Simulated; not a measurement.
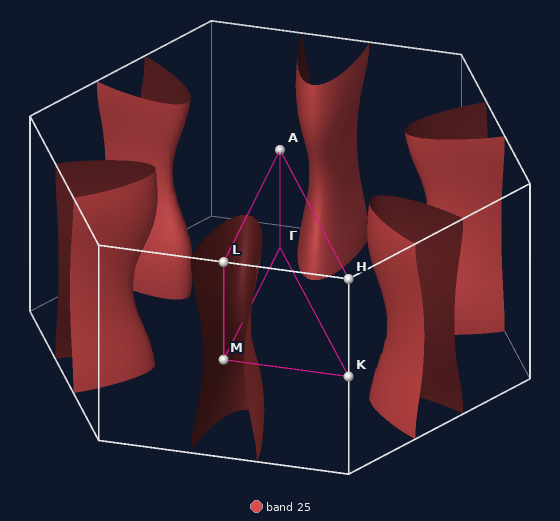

Constant-energy surfaces of HfSeS (P3m1), 0.30 eV above the conduction-band minimum (one colour a band).

Method: DFT PBE, scalar-relativistic, plane waves, PAW; levels and slopes on a dense k mesh at the converged density. No spin polarisation. The levels come from a k mesh of 24×24×14 points. The geometry was not relaxed (largest force 0.3 eV/Å). The cell comes from a database of computed structures, not from a measurement.

Masses come from a second pass at points close to the extrema; at the energies drawn a band may no longer be parabolic.

**Where are the valleys, how many are there, and what are their masses?**

Band 25 forms the conduction edge. The surfaces also take in M, where this band lies 0.14 eV above its edge, so they needn't be separate pockets. Within this energy: three equivalent minima at L, principal masses 0.23, 1.28 and 3.53 mₑ. Further from the edge, not drawn: one minimum at A, 0.82 eV above the edge, two bands meeting there.

**And the gap?**

The gap is indirect, 0.78 eV at this level of theory (semilocal functionals give gaps that are too small, and can reorder valleys that lie close).

Where one band's surface lies inside another's, the outer one hides all or part of it.

Spin-orbit coupling, left out here, can change the gap, its kind, the place of the band edges and the masses, since the compound holds Hf and Se.

Cost: the run behind this (3 atoms in its input) took 3.4 min of wall time on one thread of Arm Neoverse V1, with a peak memory of 0.97 GiB. Launch command: `dft run input.yaml --threads 1 --pin off --max-ram 3072MiB --backend cpu --events-out ev --progress --plain --runs-dir out`. The host was shared, so the time is rough. The program was a development build.
